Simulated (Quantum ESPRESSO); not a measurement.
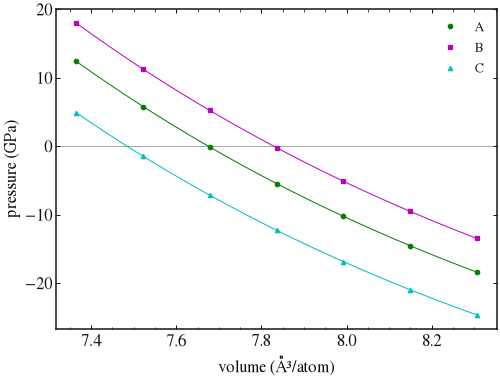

Plotted: pressure against volume, with one curve for each functional, for CO₂ (space group I-42d). The labels are replaced by letters. In alphabetical order the cases are: LDA; PBE; PBEsol.

Computed with Quantum ESPRESSO 7.5: plane-wave DFT, no spin polarisation; energies at scaled volumes of the given cell, shape and fractions fixed, counted from the fit's minimum, third-order Birch-Murnaghan fit. All runs: no spin polarisation.

```json
{"setting": "k mesh", "value": "9×9×9"}
{"setting": "occupations", "value": "Fermi–Dirac"}
{"setting": "smearing width", "value": "0.05 eV"}
```

Question: Which letter stands for which functional?

Answer: A: PBEsol; B: PBE; C: LDA.

Note: the atomic fractions, and in a volume scan the shape, are frozen while scaling, which makes layered, chain and framework solids too stiff.

Run times: 23 timed runs behind this (inputs of 6 atoms) took 13 s to 2.2 min of wall time each (median 15 s), on 2 MPI ranks of Intel Xeon 6975P-C (Granite Rapids). The hosts were shared, so the times are rough.
